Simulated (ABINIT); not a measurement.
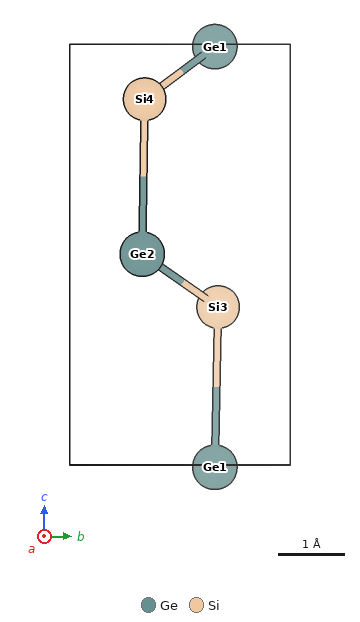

The input geometry (ball-and-stick view of the cell of the calculation, along the a axis; atoms are numbered from 1 in the order of the input). Near neighbours in the crystal (not all of them lie inside the picture): Ge has 4 Si at 2.29 to 2.47 Å; Si has 4 Ge at 2.29 to 2.47 Å.

# Single-point calculation, with input and output: GeSi

The run: single-point calculation of GeSi (P1, 4 atoms in the cell). Method and program: Kohn-Sham DFT of a periodic cell, PBEsol, PseudoDojo NC SR PBEsol v0.4.1 standard, no spin polarisation (ABINIT 10.8.3).

The structure derives from a Materials Project entry.

What the program printed
```
.Version 10.8.3 of ABINIT
 Symmetries : space group P1 (#  1); Bravais aP (primitive triclinic)
================================================================================
 Values of the parameters that define the memory need of the present run
     intxc =       0    ionmov =       0      iscf =       7    lmnmax =       6
     lnmax =       6     mgfft =      72  mpssoang =       3    mqgrid =    3427
     natom =       4  nloc_mem =       1    nspden =       1   nspinor =       1
    nsppol =       1      nsym =       1    n1xccc =    2501    ntypat =       2
    occopt =       3   xclevel =       2
       mpw =        6718          nfft =      145800          nkpt =         132
================================================================================
================================================================================

--------------------------------------------------------------------------------
------------- Echo of variables that govern the present computation ------------
--------------------------------------------------------------------------------
 -outvars: echo values of preprocessed input variables --------
            acell      1.0000000000E+00  1.0000000000E+00  1.0000000000E+00 Bohr
              amu      7.26100000E+01  2.80855000E+01
          chkprim           0
      chksymtnons           0
             ecut      3.90000000E+01 Hartree
           enunit           1
                       outvar_i_n : Printing only first  50 k-points.
              ixc     -116133
                       outvar_i_n : Printing only first  50 k-points.
         kptrlatt        8    0    0      0    8    0      0    0    4
          kptrlen      4.87608526E+01
            natom           4
            nband          22
            ngfft          45      45      72
             nkpt         132
            nstep         100
             nsym           1
           ntypat           2
                       prtocc : prtvol=0, do not print more k-points.
           occopt           3
        prtebands           0
           prteig           0
           prtelf           1
           prtpot           1
         prtvclmb           1
           prtvha           1
            prtwf           0
            rprim      7.3783436213E+00  0.0000000000E+00  0.0000000000E+00
                      -3.6891718106E+00  6.3898330138E+00  0.0000000000E+00
                       0.0000000000E+00  0.0000000000E+00  1.2190213159E+01
          spgroup           1
           tolsym      1.00000000E-06
           tolvrs      1.00000000E-10
           tsmear      1.83747000E-03 Hartree
            typat      1  1  2  2
                       outvars : Printing only first  50 k-points.
           xangst     -3.7086430642E-02  2.2253941841E+00 -3.4666507809E-02
                       1.9232839028E+00  1.1115964614E+00  3.2337323602E+00
                       3.6245021361E-02  2.2749546899E+00  2.4226431603E+00
                       2.0160380477E+00  1.1488116436E+00  5.6099556860E+00
            xcart     -7.0083196900E-02  4.2053855302E+00 -6.5510205500E-02
                       3.6344798386E+00  2.1006128745E+00  6.1108685253E+00
                       6.8493163800E-02  4.2990413127E+00  4.5781320737E+00
                       3.8097597696E+00  2.1709393766E+00  1.0601279825E+01
             xred      3.1956999999E-01  6.5813700000E-01 -5.3739999985E-03
                       6.5695900001E-01  3.2874300001E-01  5.0129300000E-01
                       3.4567999999E-01  6.7279400000E-01  3.7555800000E-01
                       6.8621799999E-01  3.3974900000E-01  8.6965500000E-01
            znucl       32.00000   14.00000

================================================================================

 chkinp: Checking input parameters for consistency.

================================================================================
== DATASET  1 ==================================================================

--- !DatasetInfo
iteration_state: {dtset: 1, }
dimensions: {natom: 4, nkpt: 132, mband: 22, nsppol: 1, nspinor: 1, nspden: 1, mpw: 6718, }
cutoff_energies: {ecut:  39.0, pawecutdg:  -1.0, }
electrons: {nelect:   3.60000000E+01, charge:   0.00000000E+00, occopt:   3.00000000E+00, tsmear:   1.83747000E-03, }
meta: {optdriver: 0, ionmov: 0, optcell: 0, iscf: 7, paral_kgb: 0, }
...

 Real(R)+Recip(G) space primitive vectors, cartesian coordinates (Bohr,Bohr^-1):
 R(1)=  7.3783436  0.0000000  0.0000000  G(1)=  0.1355318  0.0782493  0.0000000
 R(2)= -3.6891718  6.3898330  0.0000000  G(2)=  0.0000000  0.1564986  0.0000000
 R(3)=  0.0000000  0.0000000 12.1902132  G(3)=  0.0000000  0.0000000  0.0820330
 Unit cell volume ucvol=  5.7472447E+02 bohr^3
 Angles (23,13,12)=  9.00000000E+01  9.00000000E+01  1.20000000E+02 degrees

 getcut: wavevector=  0.0000  0.0000  0.0000  ngfft=  45  45  72
         ecut(hartree)=     39.000   => boxcut(ratio)=   2.10099

--- Pseudopotential description ------------------------------------------------
- pspini: atom type   1  psp file is ./Ge.upf
12 -116133 2 -1 1560                          pspcod,pspxc,lmax,lloc,mmax
     nproj     2     2     2

- pspini: atom type   2  psp file is ./Si.upf
12 -116133 2 -1 1510                          pspcod,pspxc,lmax,lloc,mmax
     nproj     2     2     2

   2.78871841E+03                                ecore*ucvol(ha*bohr**3)
--------------------------------------------------------------------------------

================================================================================

--- !BeginCycle
iteration_state: {dtset: 1, }
solver: {iscf: 7, nstep: 100, nline: 4, wfoptalg: 0, }
tolerances: {tolvrs: 1.00E-10, }
...

     iter   Etot(hartree)      deltaE(h)  residm     vres2
 ETOT  1  -181.98454827397    -1.820E+02 9.903E-01 2.228E+03
 ETOT  2  -186.28665893457    -4.302E+00 3.191E-02 3.845E+03
 ETOT  3  -186.74714293117    -4.605E-01 3.652E-02 7.367E+02
 ETOT  4  -186.79503044851    -4.789E-02 1.906E-02 4.213E+02
 ETOT  5  -186.85735756649    -6.233E-02 3.282E-03 1.768E-01
 ETOT  6  -186.85718764204     1.699E-04 5.723E-03 1.436E+00
 ETOT  7  -186.85740914812    -2.215E-04 6.768E-04 1.463E-02
 ETOT  8  -186.85741098930    -1.841E-06 1.874E-03 1.568E-04
 ETOT  9  -186.85741100776    -1.846E-08 3.879E-04 6.719E-05
 ETOT 10  -186.85741101556    -7.800E-09 8.704E-04 6.406E-07
 ETOT 11  -186.85741101561    -4.800E-11 1.645E-04 3.512E-08
 ETOT 12  -186.85741101561    -3.496E-12 5.157E-04 5.383E-09
 ETOT 13  -186.85741101561     1.137E-12 1.557E-04 8.502E-10
 ETOT 14  -186.85741101561    -1.478E-12 3.519E-04 9.859E-11

 At SCF step   14       vres2   =  9.86E-11 < tolvrs=  1.00E-10 =>converged.

 Compute ELF
--------------------------------------------------------------------------------

 Compute kinetic energy density

 Compute gradient of the electron density
 Electron Localization Function (ELF) [min:0;max:1]
)     Maximum=    9.2651E-01  at reduced coord.    0.9333    0.4667    0.9167
)     Minimum=    0.0000E+00  at reduced coord.    0.6667    0.3333    0.5000
   Integrated=    2.1000E+02

--------------------------------------------------------------------------------
 End of ELF section

 Cartesian components of stress tensor (hartree/bohr^3)
  sigma(1 1)= -1.89724161E-05  sigma(3 2)= -3.61230745E-05
  sigma(2 2)=  2.45673358E-06  sigma(3 1)= -6.81485083E-05
  sigma(3 3)=  1.11876553E-05  sigma(2 1)= -2.32748338E-05

--- !ResultsGS
iteration_state: {dtset: 1, }
comment   : Summary of ground state results
lattice_vectors:
- [  7.3783436,   0.0000000,   0.0000000, ]
- [ -3.6891718,   6.3898330,   0.0000000, ]
- [  0.0000000,   0.0000000,  12.1902132, ]
lattice_lengths: [   7.37834,    7.37834,   12.19021, ]
lattice_angles: [ 90.000,  90.000, 120.000, ] # degrees, (23, 13, 12)
lattice_volume:   5.7472447E+02
convergence: {deltae: -1.478E-12, res2:  9.859E-11, residm:  3.519E-04, diffor: null, }
etotal    :  -1.86857411E+02
entropy   :   0.00000000E+00
fermie    :   1.70738849E-01
cartesian_stress_tensor: # hartree/bohr^3
- [ -1.89724161E-05,  -2.32748338E-05,  -6.81485083E-05, ]
- [ -2.32748338E-05,   2.45673358E-06,  -3.61230745E-05, ]
- [ -6.81485083E-05,  -3.61230745E-05,   1.11876553E-05, ]
pressure_GPa:   5.2252E-02
xred      :
- [  3.1957E-01,   6.5814E-01,  -5.3740E-03, Ge]
- [  6.5696E-01,   3.2874E-01,   5.0129E-01, Ge]
- [  3.4568E-01,   6.7279E-01,   3.7556E-01, Si]
- [  6.8622E-01,   3.3975E-01,   8.6965E-01, Si]
cartesian_forces: # hartree/bohr
- [  2.60698353E-02,   1.38318426E-02,   9.15868361E-03, ]
- [  1.43550397E-02,   7.79345298E-03,  -4.86031364E-03, ]
- [ -1.44099038E-02,  -8.00607026E-03,  -7.45644959E-03, ]
- [ -2.60149711E-02,  -1.36192253E-02,   3.15807962E-03, ]
force_length_stats: {min:   1.70419401E-02, max:   3.09004477E-02, mean:   2.38921480E-02, }
...

 Integrated electronic density in atomic spheres:
 ------------------------------------------------
 Atom  Sphere_radius  Integrated_density
    1        2.00000         11.59633416
    2        2.00000         11.60205952
    3        2.00000          1.72104690
    4        2.00000          1.74121384
================================================================================

 ----iterations are completed or convergence reached----

 Mean square residual over all n,k,spin=   73.008E-08; max=  35.192E-05
 reduced coordinates (array xred) for    4 atoms
       0.319569999994      0.658136999999     -0.005373999998
       0.656959000007      0.328743000007      0.501292999999
       0.345679999992      0.672794000002      0.375557999999
       0.686217999994      0.339748999999      0.869654999997
 rms dE/dt=  1.0093E-01; max dE/dt=  1.9195E-01; dE/dt below (all hartree)
    1      -0.192351725391      0.007792642502     -0.111648268295
    2      -0.105915938320      0.003159050420      0.059246296497
    3       0.106321699347     -0.002003453248      0.090893747081
    4       0.191947873572     -0.008949416711     -0.038499626590

 cartesian coordinates (angstrom) at end:
    1     -0.03708643064155     2.22539418413334    -0.03466650780865
    2      1.92328390276875     1.11159646136072     3.23373236021938
    3      0.03624502136102     2.27495468986800     2.42264316026258
    4      2.01603804771968     1.14881164356932     5.60995568604280

 cartesian forces (hartree/bohr) at end:
    1      0.02606983525925     0.01383184261522     0.00915868361025
    2      0.01435503970247     0.00779345297813    -0.00486031364250
    3     -0.01440990383512    -0.00800607025609    -0.00745644958944
    4     -0.02601497112660    -0.01361922533726     0.00315807962168
 frms,max,avg= 1.4273641E-02 2.6069835E-02  -6.469E-08  8.703E-09  1.610E-07 h/b

 cartesian forces (eV/Angstrom) at end:
    1      1.34056482870680     0.71126194476412     0.47095844692015
    2      0.73816582070626     0.40075546518682    -0.24992737625014
    3     -0.74098704783922    -0.41168868520821    -0.38342605418202
    4     -1.33774360157383    -0.70032872474273     0.16239498351201
 frms,max,avg= 7.3398014E-01 1.3405648E+00  -3.326E-06  4.475E-07  8.280E-06 e/A
 length scales=  1.000000000000  1.000000000000  1.000000000000 bohr
              =  0.529177210544  0.529177210544  0.529177210544 angstroms
 Fermi (or HOMO) energy (eV) =   4.64604   Average Vxc (eV)=  -9.86614
 Eigenvalues (   eV  ) for nkpt= 132  k points:
 kpt#   1, nband= 22, wtk=  0.00391, kpt=  0.0000  0.0000  0.0000 (reduced coord)
 -20.18430  -20.17657  -20.17265  -20.16222  -20.15485  -20.15424  -20.13871  -20.13773
 -20.13243  -20.13184   -8.20846   -6.06844   -3.01209    2.76729    2.87623    4.02619
   4.57047    4.60415    4.84367    5.88499    6.37380    6.49980
 prteigrs : prtvol=0 or 1, do not print more k-points.

--- !EnergyTerms
iteration_state     : {dtset: 1, }
comment             : Components of total free energy in Hartree
kinetic             :  1.36975744295558E+02
hartree             :  6.09418290652994E+01
xc                  : -4.62632532069016E+01
Ewald energy        : -1.01230302185166E+02
psp_core            :  4.85227021105097E+00
local_psp           : -1.49095268530729E+02
non_local_psp       : -9.30383846222162E+01
internal            : -1.86857364973104E+02
'-kT*entropy'       : -4.60425054232399E-05
total_energy        : -1.86857411015610E+02
total_energy_eV     : -5.08464918406978E+03
band_energy         : -1.54825317764074E+01
...

 Cartesian components of stress tensor (hartree/bohr^3)
  sigma(1 1)= -1.89724161E-05  sigma(3 2)= -3.61230745E-05
  sigma(2 2)=  2.45673358E-06  sigma(3 1)= -6.81485083E-05
  sigma(3 3)=  1.11876553E-05  sigma(2 1)= -2.32748338E-05

-Cartesian components of stress tensor (GPa)         [Pressure=  5.2252E-02 GPa]
- sigma(1 1)= -5.58187752E-01  sigma(3 2)= -1.06277755E+00
- sigma(2 2)=  7.22795974E-02  sigma(3 1)= -2.00499834E+00
- sigma(3 3)=  3.29152181E-01  sigma(2 1)= -6.84769251E-01

== END DATASET(S) ==============================================================
================================================================================

 -outvars: echo values of variables after computation  --------
            acell      1.0000000000E+00  1.0000000000E+00  1.0000000000E+00 Bohr
           etotal     -1.8685741102E+02
            fcart      2.6069835259E-02  1.3831842615E-02  9.1586836103E-03
                       1.4355039702E-02  7.7934529781E-03 -4.8603136425E-03
                      -1.4409903835E-02 -8.0060702561E-03 -7.4564495894E-03
                      -2.6014971127E-02 -1.3619225337E-02  3.1580796217E-03
            rprim      7.3783436213E+00  0.0000000000E+00  0.0000000000E+00
                      -3.6891718106E+00  6.3898330138E+00  0.0000000000E+00
                       0.0000000000E+00  0.0000000000E+00  1.2190213159E+01
           strten     -1.8972416081E-05  2.4567335828E-06  1.1187655252E-05
                      -3.6123074546E-05 -6.8148508350E-05 -2.3274833783E-05
           xangst     -3.7086430642E-02  2.2253941841E+00 -3.4666507809E-02
                       1.9232839028E+00  1.1115964614E+00  3.2337323602E+00
                       3.6245021361E-02  2.2749546899E+00  2.4226431603E+00
                       2.0160380477E+00  1.1488116436E+00  5.6099556860E+00
             xred      3.1956999999E-01  6.5813700000E-01 -5.3739999985E-03
                       6.5695900001E-01  3.2874300001E-01  5.0129300000E-01
                       3.4567999999E-01  6.7279400000E-01  3.7555800000E-01
                       6.8621799999E-01  3.3974900000E-01  8.6965500000E-01
 Calculation completed.
```

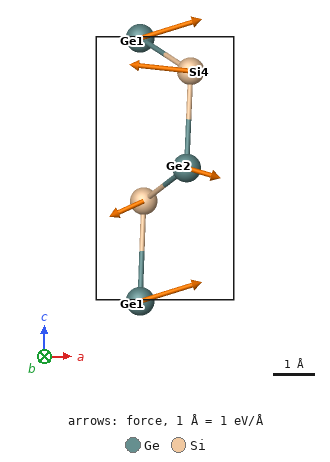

Forces on the atoms as orange arrows (ball-and-stick view of the cell of the calculation, along the b axis; atoms are numbered from 1 in the order of the input). The largest act on Ge1 (1.59 eV/Å); Si4 (1.52 eV/Å); Si3 (0.93 eV/Å); Ge2 (0.88 eV/Å). The geometry is not a stationary point of this energy.

The run was set up as follows.

Input
```
pp_dirpath "./"
pseudos "Ge.upf, Si.upf"

acell 3*1.0
rprim
     7.3783436213     0.0000000000     0.0000000000
    -3.6891718106     6.3898330138     0.0000000000
     0.0000000000     0.0000000000    12.1902131594
ntypat 2
znucl 32 14
natom 4
typat 1 1 2 2
xcart
    -0.0700831969     4.2053855302    -0.0655102055
     3.6344798386     2.1006128745     6.1108685253
     0.0684931638     4.2990413127     4.5781320737
     3.8097597696     2.1709393766    10.6012798251
chkprim 0
chksymtnons 0
tolsym 1.0e-6

ecut 39.0

kptopt 1
ngkpt 8 8 4
nshiftk 1
shiftk 0.0 0.0 0.0

ixc -116133

nband 22
occopt 3
tsmear 0.00183747

nstep 100
tolvrs 1.0e-10

iomode 3
prtwf 0
prteig 0
prtebands 0
enunit 1
prtden 1
prtvha 1
prtvclmb 1
prtpot 1
prtelf 1
```

Run as:
```bash
mpirun --bind-to none -np 4 abinit run.abi > log 2>&1
```

Results in brief

```tsv
quantity	value
outcome	converged
space group (tolerance 0.01 Å)	P1 (1)
electrons treated	36
free energy	−5084.6492 eV
Fermi energy	4.646 eV
gap on the k-point mesh	0.15 eV
pressure	0.05 GPa
largest force (length of the vector)	1.589 eV/Å
hardware	4 threads of AMD EPYC (Zen 5), 32 GiB of memory available, shared host
wall time	1.8 min (CPU time 7.4 min)
peak memory	0.68 GiB
```
